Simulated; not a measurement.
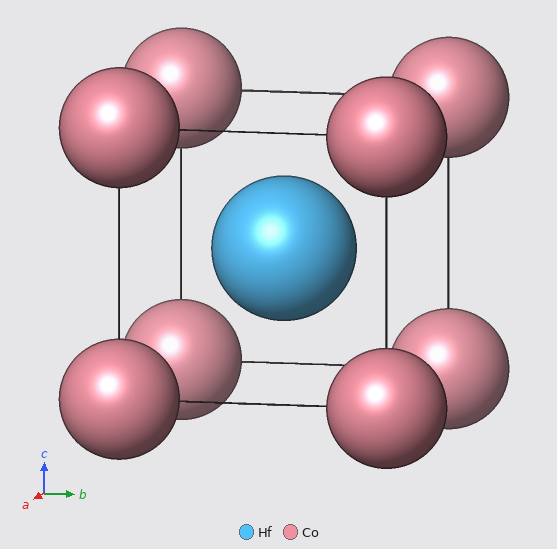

Drawn in the spheres-only manner and seen slightly off an axis. The lines enclose the simulation cell; boundary atoms appear with their images.

Input deck:
```yaml
crystal:
  lattice:
    - [3.2966240235, 0.0, 0.0]
    - [0.0, 3.2966240235, 0.0]
    - [0.0, 0.0, 3.2966240235]
  atoms:
    - { symbol: Hf, position: [0.5, 0.5, 0.5] }
    - { symbol: Co, position: [0.0, 0.0, 0.0] }
basis:
  ecutwfc: 420
kpoints:
  mp_grid: { grid: [14, 14, 14] }
hamiltonian:
  xc: pbesol
scf:
  occupations: { method: gaussian, width: 0.1 }
output:
  forces: true
  stress: true
  eigenvalues: true
```

Electronic-structure method: DFT PBEsol, scalar-relativistic, plane waves, PAW. Parameters: E_cut = 420 eV, k-grid 14×14×14, Gaussian smearing of 0.1 eV, no spin polarisation (a spin-restricted run, not always the ground state).

How large a gap does the method give, if there is one?

A metal: bands cross the Fermi level.

What pressure does the calculation give for this cell?

The computed pressure is -22.0 GPa (stretched: it would shrink).

Origin of the cell: a structure as deposited in the Crystallography Open Database. The cell was then strained or its atoms displaced on purpose. It was run through an electronic-structure code as a DFT input.

At this level of theory the cell isn't at rest (stretched, at -22 GPa), so its distances can differ from those at equilibrium, the more so the softer the solid.

The PBEsol single point behind this (2 atoms in its input) took 7.2 s of wall time on one thread (processor not recorded). The program was a development build.
